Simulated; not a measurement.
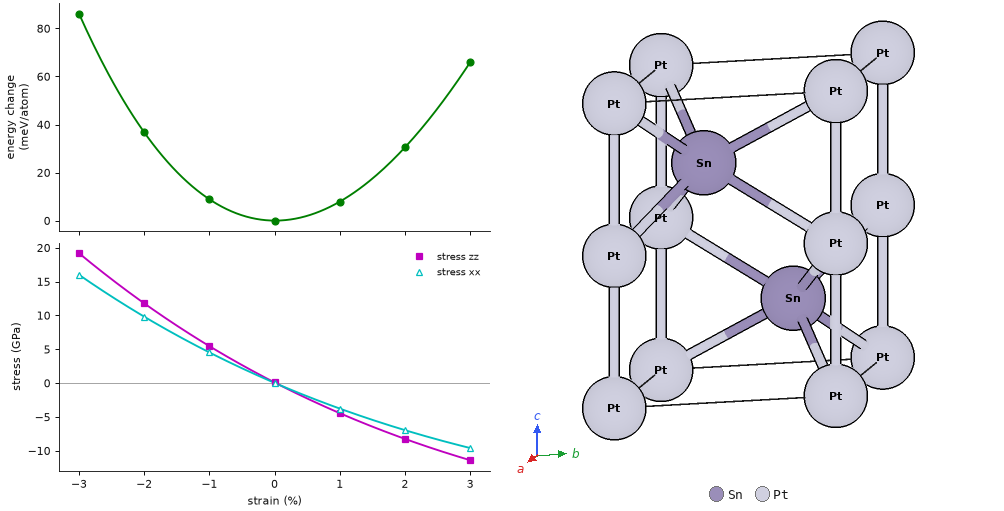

The picture above shows the energy change, stress zz and stress xx against strain for SnPt, space group P6_3/mmc (No. 194). The cell is drawn beside the plot.

Cell as given: a = 4.137 Å, b = 4.137 Å, c = 5.475 Å, α = 90.00°, β = 90.00°, γ = 120.00°; 4 atoms.

How it was computed, with an electronic-structure code: energy, stress and cell of a relaxed crystal along a series of strains, atoms and what the cell freedom names relaxed within the symmetry; stress is positive in compression; plane waves with PAW datasets, Γ-centred k mesh; energies extrapolated to zero smearing. Level: r2SCAN, no spin polarisation.

```json
{"setting": "wave cutoff", "value": "500 eV"}
{"setting": "k mesh", "value": "12×12×10"}
{"setting": "occupations", "value": "Gaussian"}
{"setting": "smearing width", "value": "0.1 eV"}
{"setting": "strain kind", "value": "isotropic"}
{"setting": "cell freedom", "value": "cell held, all vectors scaled"}
```

The stress yy equals the stress xx.

Is the starting structure at a minimum along this coordinate?

Answer. Yes: the energy rises on both sides of the starting structure, which is therefore a minimum along this path.

Read off the course of the stress zz.

Answer. It falls from 19.19 GPa at strain −3 % to −11.41 GPa at 3 %, and changes sign near 0 %.

The computed values:

```tsv
strain (%)	energy change (meV/atom)	stress zz (GPa)	stress xx (GPa)
-3	86.18	19.19	16.00
-2	36.78	11.78	9.81
-1	8.88	5.45	4.52
0	0.00	0.08	0.02
1	7.89	-4.46	-3.78
2	30.48	-8.26	-6.97
3	65.88	-11.41	-9.61
```

Cost: 7 timed runs behind this (r2SCAN single point; inputs of 4 atoms) needed 17 to 24 s of wall time each (median 18 s), on one thread of Intel Xeon Platinum 8488C (Sapphire Rapids). Launch command: `dft run input.yaml --threads 1 --pin off --max-ram 2560MiB --backend cpu --events-out ev --progress --plain --runs-dir out`. The hosts were shared, and the program was a development build.
